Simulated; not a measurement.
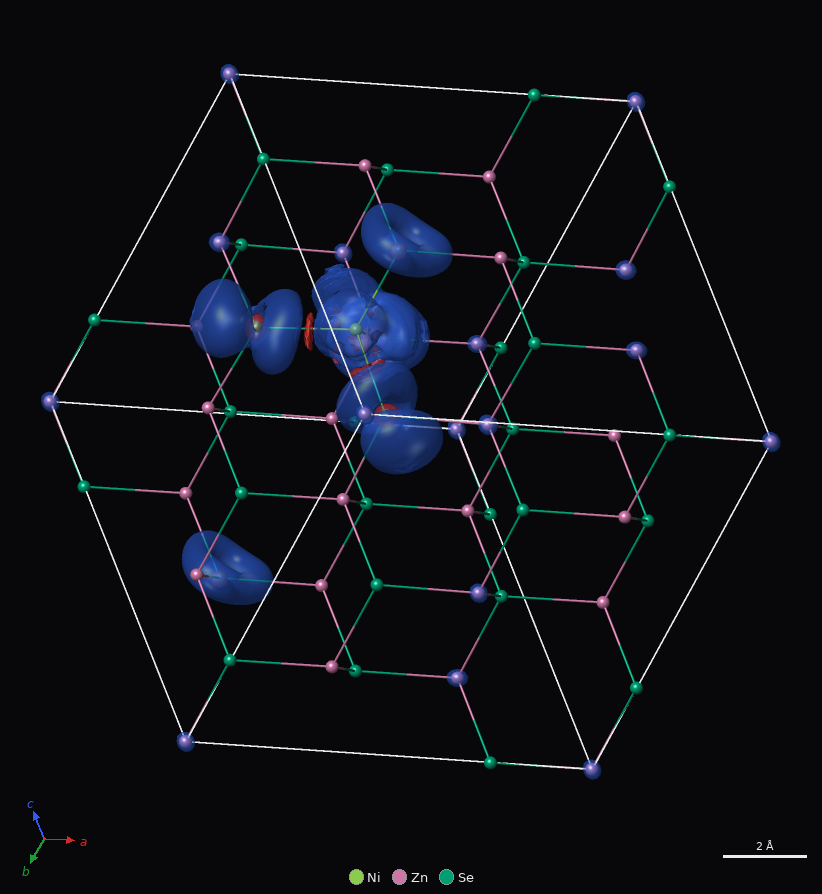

Zn15NiSe16 (cell with a defect). Isosurfaces of the spin density at +0.008 (blue) and −0.008 e/Å³ (red), seen at an oblique angle. Sticks mark near contacts.

Spin-polarised.

Theory: DFT PBE, scalar-relativistic, plane waves, PAW.

Core electrons are frozen (PAW), and the valence fields are smoothed inside the atomic spheres.

```
CELL_PARAMETERS angstrom
5.73176 -5.73176 -5.73176
-5.73176 -5.73176 5.73176
-5.73176 5.73176 -5.73176
ATOMIC_POSITIONS crystal
Ni 0.25019 0.24073 0.50034
Zn 0.25018 0.50087 0.25133
Zn 0.25017 0.75168 0.00111
Zn 0.00229 0.25220 0.74777
Zn 0.25018 0.00080 0.75102
Zn 0.00126 0.50082 0.50022
Zn 0.99940 0.75009 0.24954
Zn 0.74931 0.25082 0.99940
Zn 0.00263 0.00473 0.00484
Zn 0.74576 0.50020 0.74818
Zn 0.75102 0.75169 0.50025
Zn 0.49770 0.25227 0.25238
Zn 0.75459 0.00460 0.25261
Zn 0.49803 0.50009 0.99566
Zn 0.49908 0.74974 0.74913
Zn 0.50095 0.00089 0.50032
Se 0.01151 0.25476 0.50016
Se 0.99932 0.50042 0.24940
Se 0.99837 0.75101 0.99938
Se 0.75111 0.25191 0.74935
Se 0.00110 0.00281 0.75210
Se 0.75095 0.50148 0.50024
Se 0.74924 0.75096 0.24840
Se 0.49925 0.25189 0.00118
Se 0.74939 0.00070 0.99947
Se 0.48885 0.49345 0.73885
Se 0.50101 0.75128 0.50025
Se 0.25016 0.25487 0.26175
Se 0.50197 0.00282 0.25119
Se 0.25015 0.50146 0.00100
Se 0.25016 0.75123 0.75109
Se 0.25017 0.99910 0.50028
```

### Which atoms carry the moments, and with what signs?

The spin density sits on Ni: +1.2 μB in one cell of 32 atoms, with smaller moments on other sites: Se (up to +0.08 μB): a single local moment. The cell of the calculation (32 atoms) carries 2.0 μB of net spin moment.

Run time: the PBE relaxation behind this (32 atoms in its input) took 5.6 min on 4 threads of AMD EPYC 9R45 (Zen 5), with a peak memory of 4.4 GiB. The command was `dft run input.yaml --threads 4 --pin off --max-ram 10240MiB --backend cpu --events-out ev --progress --plain --runs-dir out`. The host was shared with other jobs. The program was a development build.
